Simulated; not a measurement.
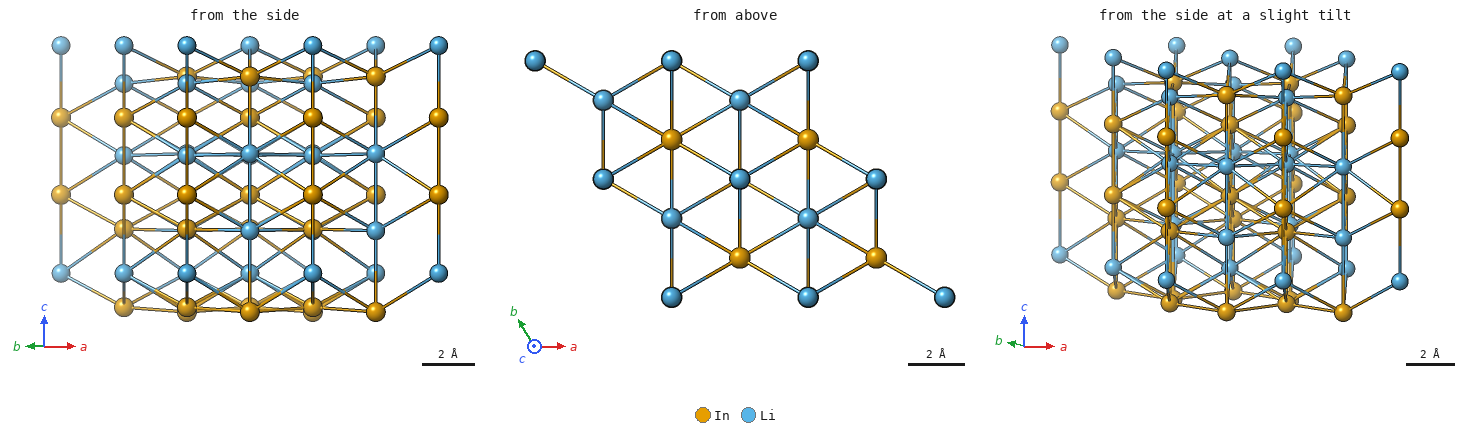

A ball-and-stick picture of a periodic slab, seen from the side, from above and from the side at a slight tilt. The surface normal points up in side views; the vacuum is left out. 2×2 cells are drawn in the plane, with atoms at the edges repeated.

The cell holds 6 Li, 6 In. The slab was cut from bulk LiIn (Fd-3m).

**Which elements lie outermost on each side?**

The top face ends in Li, the bottom face in In. The faces differ, so the slab can carry a dipole.

**Give the thickness from the bottom atom to the top atom.**

About 10 Å from the lowest to the highest atom.

**Give the sequence of planes from the top.**

Eight planes: Li / LiIn / In / Li / In / LiIn / Li / In.

**Which crystal face is exposed?**

(1 1 1).

Level of theory and settings: DFT PBE, scalar-relativistic, plane waves, PAW, a kinetic-energy cutoff of 420 eV, a 9×9×1 grid in reciprocal space, Gaussian smearing of 0.1 eV, no spin polarisation.

**Give the work function of each face.**

2.74 eV at the top and 3.87 eV at the bottom.

The model was built from a structure based on an entry of the Crystallography Open Database, from which, or from its relaxed cell, a slab was cut. The atoms were relaxed in a fixed cell with DFT PBE, scalar-relativistic, plane waves, PAW.

Cost: the PBE relaxation behind this (12 atoms in its input) took 5.9 min of wall time on one thread (processor not recorded). The program was a development build.
